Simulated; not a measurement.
Given this structure:

```cif
data_structure
_symmetry_space_group_name_H-M 'P 4/m m m'
_symmetry_Int_Tables_number 123
_cell_length_a 4.3012
_cell_length_b 4.3012
_cell_length_c 4.4070
_cell_angle_alpha 90.000
_cell_angle_beta 90.000
_cell_angle_gamma 90.000
_cell_volume 81.53
loop_
_atom_site_label
_atom_site_type_symbol
_atom_site_symmetry_multiplicity
_atom_site_Wyckoff_symbol
_atom_site_fract_x
_atom_site_fract_y
_atom_site_fract_z
_atom_site_occupancy
P1 P 1 a 0.00000 0.00000 0.00000 1
```

Summarise the structure in words.

The element is phosphorus. Its lattice is primitive tetragonal, its space group P4/mmm (No. 123). The cell holds one atom.

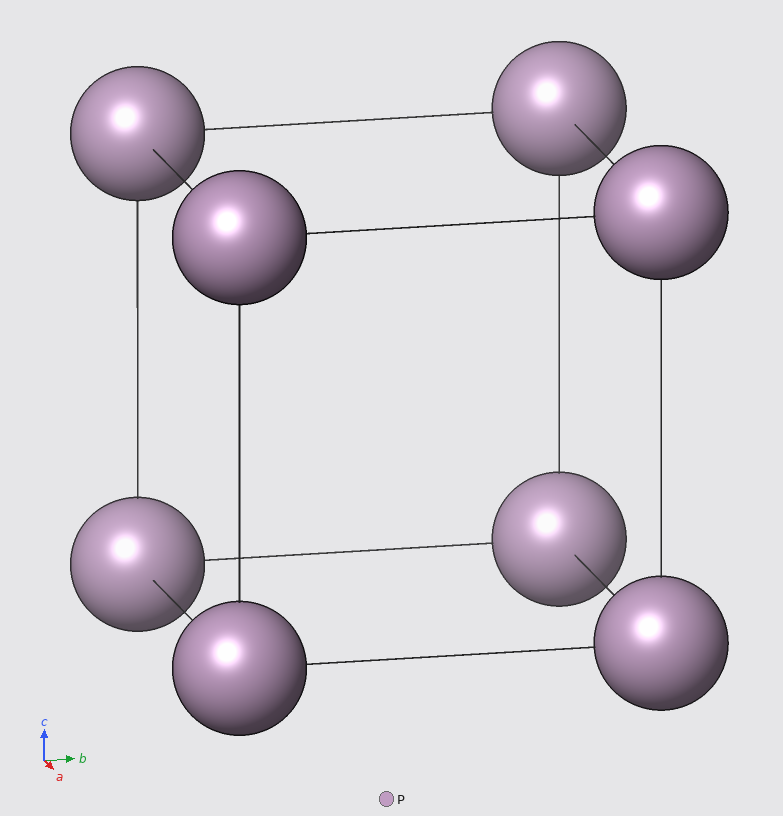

Spheres-only representation of a periodic structure, projected slightly off an axis. Thin lines show the conventional unit cell, with boundary atoms drawn in all their periodic places. Colours: phosphorus pink.

The starting point was a structure as deposited in the Crystallography Open Database. The cell was then strained or its atoms displaced on purpose. It was the input of a calculation with the program.

Run time: the run behind this took 4.5 s on one thread of Intel Xeon Platinum 8488C (Sapphire Rapids), with a peak memory of 0.28 GiB. Launch command: `dft run input.yaml --threads 1 --pin off --max-ram 3072MiB --backend cpu --events-out ev --progress --plain --runs-dir out`. The host was shared, so the time is rough. The program was a development build.
